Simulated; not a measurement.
Run report: WN$_{2}$, geometry relaxation (part 2 of 2)

WN$_{2}$ (R-3m, 3 atoms in the cell); DFT PBE+D3(BJ), scalar-relativistic, plane waves, PAW, no spin polarisation; cutoff 420 eV, 12×12×12 k-mesh, Gaussian smearing of 0.01 eV. The structure derives from an entry of the Crystallography Open Database.

Geometry of the input (Å; fractional positions):
```
1.5020  0.8672  4.7752
-1.5020  0.8672  4.7752
0.0000  -1.7343  4.7752
W  0.0000  0.0000  0.0000
N  0.2606  0.2606  0.2606
N  0.7394  0.7394  0.7394
```

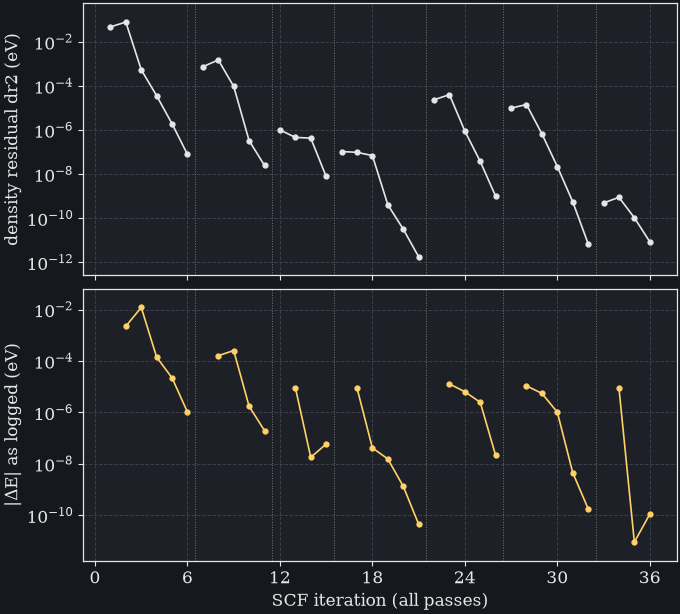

Figure 1. Convergence of the self-consistent field: density residual dr2 and size of the energy change against the SCF iteration. The dotted lines part the SCF passes of the relaxation: geometry steps, rejected trials and re-solves on a re-selected basis. The 7 passes take 4 to 6 iterations each, 36 in all.

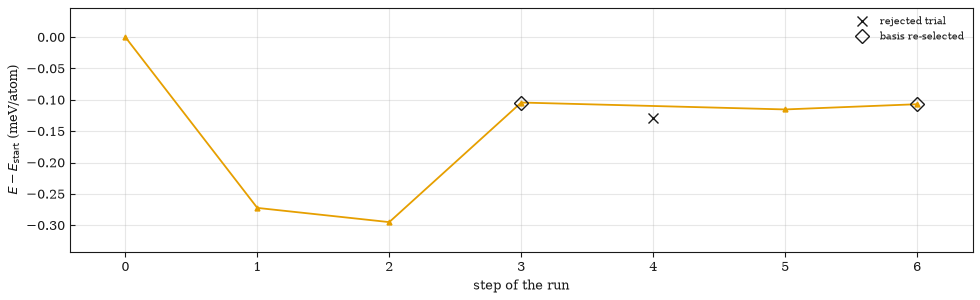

Figure 2. Progress of the relaxation, step by step (the first geometry is step 0 here and step 1 in the log).

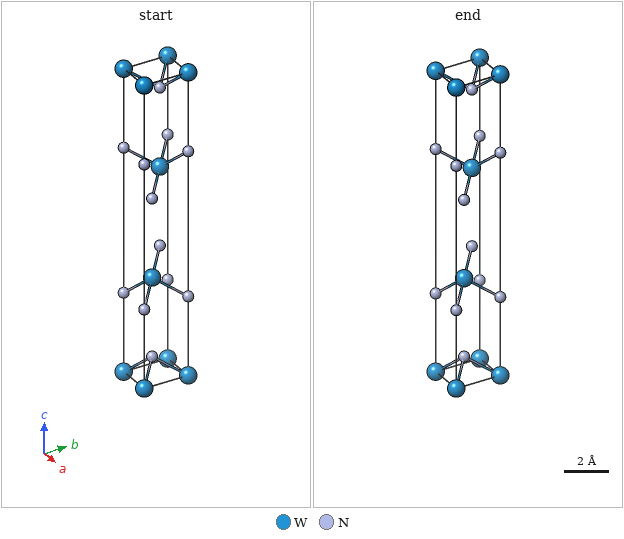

Figure 3. Before (left) and after (right) the relaxation, at one scale (ball-and-stick view of the cell 3 times as large as that of the calculation, set on its symmetry axes, seen slightly off an axis). Over 4 geometry steps the energy falls by 0.1 meV per atom. Pressure: 0.07 GPa at the start and 0.00 GPa at the end. The line search rejected the trial step at point 4 (counted from 0) and went back. The largest moves relative to the cell, 0.006 Å, are those of N2 and N3. W stays in place. Cell: a = b 3.004 → 3.006 Å (+0.1 %), c 14.326 → 14.228 Å (−0.7 %). Volume −0.6 %. The space group stays R-3m (No. 166). The energy change given includes the shifts at the re-selections in mid-walk, which come without any move. A last SCF at the same geometry on a re-selected plane-wave basis shifts the energy by +0.0 meV per atom. (Atoms are counted from 1 in the order of the input.)

```
basis re-selected at this cell: Δ(F+E_penalty+E_count) = +2.461e-5 eV, ΔP = -0.001 GPa vs the last step (what re-selecting the basis moved, of the pressure what is left beyond the Pulay correction that the steps carried, after the strain that the cell walked since its last selection, with what the two solves' SCF thresholds leave and, on support functions, any second-order correction that the steps lacked; it is no measure of the basis error at this ecutwfc). This SCF's stress stands 2.21e-2 GPa from its target on what of the cell is left free (relax.cell.stress_tol is 5.00e-2 GPa) and its largest allowed force component is 1.97e-4 eV/Å (relax.f_tol is 5.00e-3 eV/Å): within both
SCF converged after 4 iterations
Free energy (F): -11153.150173 eV
Harris-Foulkes:  -11153.150173 eV  (|F-HF|=3.46e-11)
Internal energy: -11153.150173 eV  (E = F + TS)
E sigma→0 (E₀):  -11153.150173 eV
Fermi energy:    11.453920 eV
--- Per-component energies (eV) ---
  E_band       = -214.653558
  E_kinetic    = 707.469248
  E_local      = -1742.954392  (includes V_loc(G=0)·N_el)
  E_nonlocal   = 89.781568
  E_hartree    = 640.850389
  E_xc         = -385.735021
  E_vxc        = -389.511537  (∫ρ·V_xc dr)
  E_paw        = -8815.344718  (= ΣΔE_a)
  E_vpaw       = -161.139388  (= ΣTr[D̂ρ^β])
  E_aug_tail   = 0.000104  (compensation charges beyond the density's cutoff)
  E_ewald      = -1646.451725
  E_disp       = -0.765626  (pairwise vdW)
  E_smearing   = -0.000000  (= −TS)
  E_closure    = 0.000000  (closes the sum)
  Σ components = -11153.150173   (vs F -11153.150173, Δ=0.00e0)
--- Forces (eV/Å), atoms counted from 1 ---
  atom   1  W      0.00000000    -0.00000000    -0.00000000
  atom   2  N      0.00000000    -0.00000000    -0.00019748
  atom   3  N      0.00000000     0.00000000     0.00019748
  max |Σ_I F_I| component: 1.08e-30 eV/Å
--- Stress (GPa, compression-positive) ---
        0.005157       0.000000      -0.000000
        0.000000       0.005157      -0.000000
       -0.000000      -0.000000      -0.022051
  P = ⅓ Tr σ = -0.0039 GPa (-0.039 kbar)
--- Band table (eV; the first three rows and the last of 189) ---
  k-point 0: bands = ["-63.8450", "-28.0379", "-27.8406", "-27.8406", "-5.1181", "-1.3438", "4.9683", "5.4018", "5.4018", "11.0692", "11.1140", "11.1140", "11.5189", "11.5189", "14.7377", "18.9456"]
  k-point 1: bands = ["-63.8424", "-28.0302", "-27.8870", "-27.8507", "-4.9515", "-1.4957", "5.1093", "5.4829", "5.5280", "10.0973", "10.3926", "11.1434", "12.1956", "12.2969", "14.7647", "18.7750"]
  k-point 2: bands = ["-63.8351", "-28.0153", "-28.0056", "-27.8781", "-4.4923", "-1.8644", "5.3485", "5.8572", "5.8613", "8.7724", "9.6877", "11.2389", "12.6667", "13.1510", "14.8298", "18.1187"]
  k-point 188: bands = ["-63.8450", "-28.0392", "-27.8407", "-27.8407", "-4.9452", "-1.7618", "5.4266", "5.4266", "6.2057", "9.2470", "11.0223", "11.0223", "11.5424", "11.5424", "14.8030", "19.3480"]
--- Relaxed structure (5 steps of the walk, 4 accepted, 2 SCFs on fresh bases) ---
  F+E_penalty+E_count = -11153.15017293 eV   max|allowed force component| = 1.975e-4 eV/Å   (the final SCF, on the basis selected at the relaxed cell)
  cell:  # Å, volume = 37.1111 Å³
    - [1.50295597355355, 0.867732035927851, 4.74264046517189]
    - [-1.50295597355355, 0.867732035927851, 4.74264046517189]
    - [5.6352372410880615e-33, -1.7354640718060432, 4.742640465180975]
  atoms:
    - { symbol: W, position: [-4.036376592640021e-20, -4.036376592640019e-20, -4.0363765927478576e-20] }
    - { symbol: N, position: [0.26019707523926106, 0.26019707523926106, 0.260197075239261] }
    - { symbol: N, position: [0.7398029247607387, 0.7398029247607387, 0.7398029247607386] }
```

Trajectory as extended XYZ (Å, eV, eV/Å), 7 frames, from step=1 to step=7
```
3
Lattice="1.5020 0.8672 4.7752 -1.5020 0.8672 4.7752 0.0000 -1.7343 4.7752" Properties=species:S:1:pos:R:3:forces:R:3 step=1 energy=-11153.14985 pressure_GPa=0.07
W     0.0000    0.0000    0.0000    0.0000   0.0000   0.0000
N     0.0000    0.0000    3.7332    0.0000   0.0000   0.0000
N     0.0000    0.0000   10.5926    0.0000   0.0000   0.0000
3
Lattice="1.5033 0.8679 4.7443 -1.5033 0.8679 4.7443 0.0000 -1.7358 4.7443" Properties=species:S:1:pos:R:3:forces:R:3 step=2 energy=-11153.15067 pressure_GPa=-0.09
W     0.0000    0.0000    0.0000    0.0000   0.0000   0.0000
N     0.0000    0.0000    3.7040    0.0000   0.0000   0.0023
N     0.0000    0.0000   10.5291    0.0000   0.0000  -0.0023
3
Lattice="1.5029 0.8677 4.7445 -1.5029 0.8677 4.7445 0.0000 -1.7353 4.7445" Properties=species:S:1:pos:R:3:forces:R:3 step=3 energy=-11153.15074 pressure_GPa=0.01
W     0.0000    0.0000    0.0000    0.0000   0.0000   0.0000
N     0.0000    0.0000    3.7036    0.0000   0.0000   0.0034
N     0.0000    0.0000   10.5299    0.0000   0.0000  -0.0034
3
Lattice="1.5029 0.8677 4.7445 -1.5029 0.8677 4.7445 0.0000 -1.7353 4.7445" Properties=species:S:1:pos:R:3:forces:R:3 step=4 energy=-11153.15016 pressure_GPa=-0.01
W     0.0000    0.0000    0.0000    0.0000   0.0000   0.0000
N     0.0000    0.0000    3.7036    0.0000   0.0000   0.0033
N     0.0000    0.0000   10.5299    0.0000   0.0000  -0.0033
3
Lattice="1.5030 0.8677 4.7407 -1.5030 0.8677 4.7407 0.0000 -1.7355 4.7407" Properties=species:S:1:pos:R:3:forces:R:3 step=5 energy=-11153.15024 pressure_GPa=0.10 accepted=F
W     0.0000    0.0000    0.0000    0.0000   0.0000   0.0000
N     0.0000    0.0000    3.7008    0.0000   0.0000  -0.0135
N     0.0000    0.0000   10.5215    0.0000   0.0000   0.0135
3
Lattice="1.5030 0.8677 4.7426 -1.5030 0.8677 4.7426 0.0000 -1.7355 4.7426" Properties=species:S:1:pos:R:3:forces:R:3 step=6 energy=-11153.15020 pressure_GPa=-0.00
W     0.0000    0.0000    0.0000    0.0000   0.0000   0.0000
N     0.0000    0.0000    3.7021    0.0000   0.0000  -0.0002
N     0.0000    0.0000   10.5259    0.0000   0.0000   0.0002
3
Lattice="1.5030 0.8677 4.7426 -1.5030 0.8677 4.7426 0.0000 -1.7355 4.7426" Properties=species:S:1:pos:R:3:forces:R:3 step=7 energy=-11153.15017 pressure_GPa=-0.00
W     0.0000    0.0000    0.0000    0.0000   0.0000   0.0000
N     0.0000    0.0000    3.7021    0.0000   0.0000  -0.0002
N     0.0000    0.0000   10.5259    0.0000   0.0000   0.0002
```

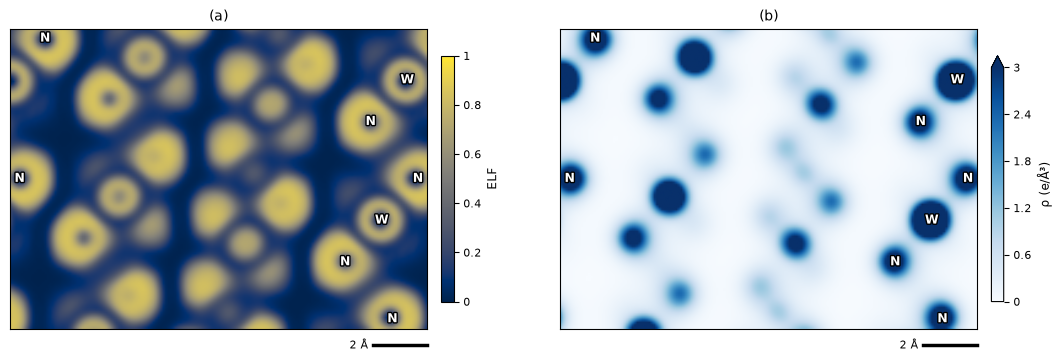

Figure 4. (a) electron localisation function; (b) valence electron density on the (111) plane of the conventional cell. Atoms in the plane: W and N. W–N (2.02 Å): ρ is about 0.93 e/Å³ halfway; the ELF peaks at about 0.80 in the valence shell of N, 0.6 Å from its nucleus, and drops to about 0.25 between the two atoms. Away from the nuclei the density in this plane falls to 0.01 e/Å³ at its lowest. The strong features right at W lie inside the PAW spheres (semicore, d or f shells) and say nothing about bonding. The plotted fields are those of the smooth pseudo-waves, so they aren't physical inside the PAW spheres.

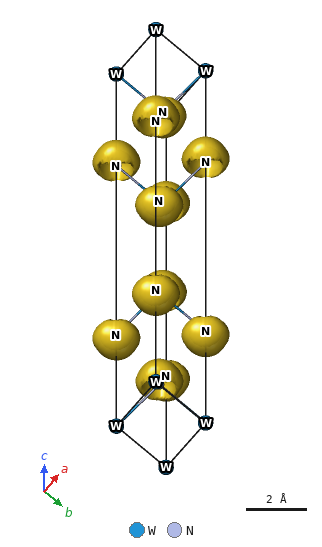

Figure 5. Isosurface of the ELF at 0.8 (yellow), seen at an oblique angle. Core shells and regions of very low density are left out. Sticks mark near contacts. The outline is the cell set on symmetry axes. Values along some short contacts: W–N (2.02 Å): the ELF peaks at about 0.80 in the valence shell of N, 0.6 Å from its nucleus, and drops to about 0.25 between the two atoms.

Results in brief

```tsv
quantity	value
outcome	converged
space group (tolerance 0.01 Å)	R-3m (166)
electrons treated	24
free energy	−11153.1502 eV
Fermi energy	11.454 eV
gap on the k-point mesh	0.13 eV
pressure	0.00 GPa
final volume	37.11 Å³
largest force (length of the vector) at the end	under 0.001 eV/Å
final cell	a = 5.050 Å, b = 5.050 Å, c = 5.050 Å, α = 34.63°, β = 34.63°, γ = 34.63°
hardware	1 thread of Intel Xeon @ 2.50GHz (Skylake/Cascade Lake), 189 GiB of memory available, shared host
wall time	1.8 min
peak memory	0.43 GiB
```

Remarks

Spin–orbit coupling is left out, which matters for W.
